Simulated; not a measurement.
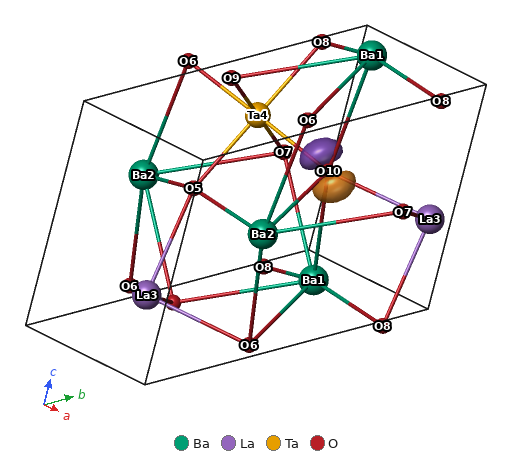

Ba2LaTaO6: one atom of the 10-atom cell (and its periodic copies) was moved a little. Density after less density before, orange at +0.3 and purple at −0.3 e/Å³, seen slightly off an axis; cell a = 6.14 Å, b = 6.14 Å, c = 6.14 Å, α = 60.70°, β = 60.70°, γ = 60.70°. The lobes lie largely inside the PAW sphere, where the density is a smoothed one.

Space group R-3. The cell comes from a database of computed structures, not from a measurement.

Level of theory: DFT PBE, scalar-relativistic, plane waves, PAW.

Which atom moved, and which way?

O10 moved towards the orange lobe, down and to the right in the picture. In the run the shift was 0.05 Å roughly along [1 0 −1] in the axes of the cell drawn.

What restoring force does the calculation give for this move?

The force on it changes by 0.53 eV/Å along the move, against it: a stiffness of about 11 eV/Å² for this sublattice shift.

Run times: 70 s (moved atom) and 39 s (base cell), on 2 threads of Arm Neoverse V2, on a shared host.
